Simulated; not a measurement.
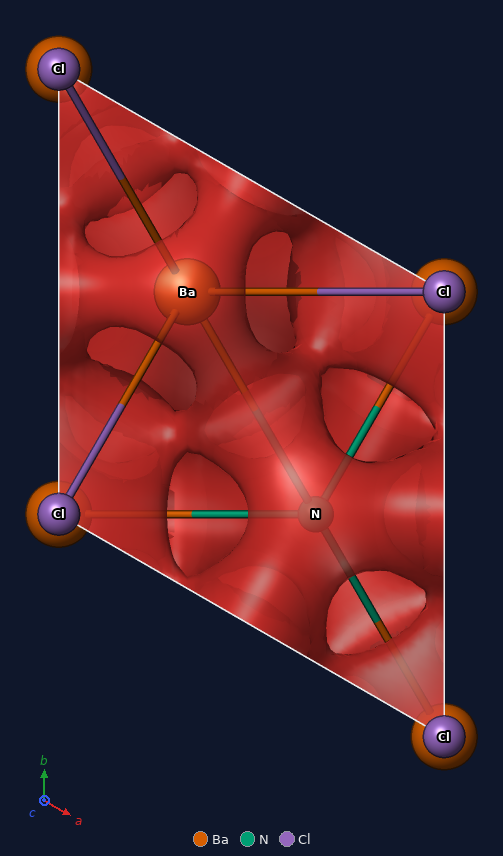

The picture shows: Ba2NCl. Where the extra electron sits when 0.2 electron is added to the 4-atom cell of the calculation (uniform compensating background, atoms fixed); the change of density for each carrier, counted positive where the carrier is: red surfaces at +0.015, none at −0.015 1/Å³, in the conventional cell seen along the c axis (the regions close to the nuclei are left out). Cores are masked to 1.0 Å (Ba), 0.6 Å (N) and 0.7 Å (Cl).

Space group R-3m. The cell comes from a database of computed structures, not from a measurement.

All numbers below come from DFT PBE, scalar-relativistic, plane waves, PAW.

Core electrons are frozen (PAW), so the fields are smoothed inside the atomic spheres.

```yaml
crystal:
  lattice:
    - [4.13226, 0.00000, 0.00000]
    - [-2.06613, 3.57864, 0.00000]
    - [0.00000, 0.00000, 22.94382]
  atoms:
    - { symbol: Ba, position: [0.66667, 0.33333, 0.56479] }
    - { symbol: Ba, position: [0.33333, 0.66667, 0.89812] }
    - { symbol: Ba, position: [0.00000, 0.00000, 0.23146] }
    - { symbol: Ba, position: [0.00000, 0.00000, 0.76854] }
    - { symbol: Ba, position: [0.66667, 0.33333, 0.10188] }
    - { symbol: Ba, position: [0.33333, 0.66667, 0.43521] }
    - { symbol: N, position: [0.66667, 0.33333, 0.83333] }
    - { symbol: N, position: [0.00000, 0.00000, 0.50000] }
    - { symbol: N, position: [0.33333, 0.66667, 0.16667] }
    - { symbol: Cl, position: [0.66667, 0.33333, 0.33333] }
    - { symbol: Cl, position: [0.33333, 0.66667, 0.66667] }
    - { symbol: Cl, position: [0.00000, 0.00000, 0.00000] }
```

Describe the change of density.

Answer. Summed over atomic cells sized by the Bader volumes, the added electron divides as Ba about 65 %, Cl about 25 % and N about 10 %; the most favoured element is Ba, which fills 50 % of the volume.
- Over the whole cell, outside the cores, it is densest at the edge of the masked core of Ba.
- The counter-flow of charge adds up to under 0.1 e for each carrier.
- These are shares of the net change, screening included; the states that take the carrier can be more concentrated.

Run times: 85 s (electron) and 81 s (base cell), on 1 thread of Arm Neoverse N1, with other jobs on the host.
